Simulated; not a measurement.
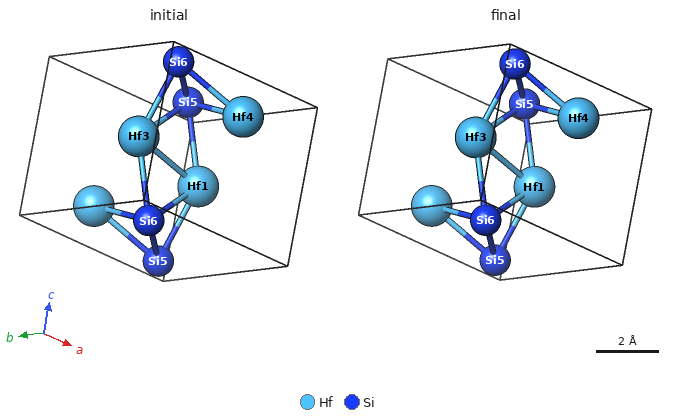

The structure of a crystal of Hf$_{2}$Si (set up in I4/mcm) before (left) and after (right) a relaxation, at one scale.

The picture is a ball-and-stick view of the cell of the calculation, seen from a free direction.

Case: relaxed at 8 GPa.

The calculation used DFT LDA, scalar-relativistic, plane waves, PAW.

Input
```yaml
crystal:
  lattice:
    - [-3.2219245774, 3.2219245774, 2.5576866569]
    - [3.2219245774, -3.2219245774, 2.5576866569]
    - [3.2219245774, 3.2219245774, -2.5576866569]
  atoms:
    - { symbol: Hf, position: [0.8429859662, 0.6570140338, 0.5] }
    - { symbol: Hf, position: [0.3429859662, 0.8429859662, 0.1859719324] }
    - { symbol: Hf, position: [0.1570140338, 0.3429859662, 0.5] }
    - { symbol: Hf, position: [0.6570140338, 0.1570140338, 0.8140280676] }
    - { symbol: Si, position: [0.75, 0.75, 0.0] }
    - { symbol: Si, position: [0.25, 0.25, 0.0] }
basis:
  ecutwfc: 420
kpoints:
  mp_grid: { grid: [10, 10, 10] }
hamiltonian:
  xc: lda
scf:
  occupations: { method: fermi_dirac, width: 0.15 }
output:
  forces: true
  stress: true
  eigenvalues: true
relax:
  adjacent_minimum: "off"
  f_tol: 0.001
  max_steps: 60
  cell: { stress_tol: 0.02, p_target: 8.0 }
```

Launched with:
```bash
dft run input.yaml --threads 2 --pin off --max-ram 6144MiB --backend cpu --events-out ev --progress --plain --runs-dir out
```

**What changed between the two?**

The energy rises by 0.118 eV per cell of the calculation in 4 accepted moves (7 points after the start). With the target pressure of 8 GPa, the enthalpy E + pV changes by −0.127 eV per cell of the calculation. Largest force component: 0.00024 eV/Å at the start, 0.00049 eV/Å at the end. Pressure: 0.00 GPa at the start and 8.00 GPa at the end. The line search rejected the trial step at point 1 of the run, counted from 0. The SCF was repeated twice at an unchanged geometry on a basis and grid sized afresh for the cell, which shifted the energy by 1.1 meV per cell of the calculation at most. No atom moves by more than 0.005 Å relative to the cell. The volume changes by −4.6 %, with a = b = c 5.225 → 5.143 Å (−1.6 %). Near-neighbour distances that change, for instance: Hf1–Hf2 3.438 → 3.384 Å, Hf1–Hf2 (another image) 3.261 → 3.209 Å, Hf1–Hf3 2.862 → 2.809 Å, Hf1–Hf3 (another image) 3.068 → 3.025 Å. The space group stays I4/mcm (No. 140). The run took 2.2 min on 2 threads of Oxide Virtual Turin-like Processor (Zen 5), on a shared host, peak memory 0.84 GiB.
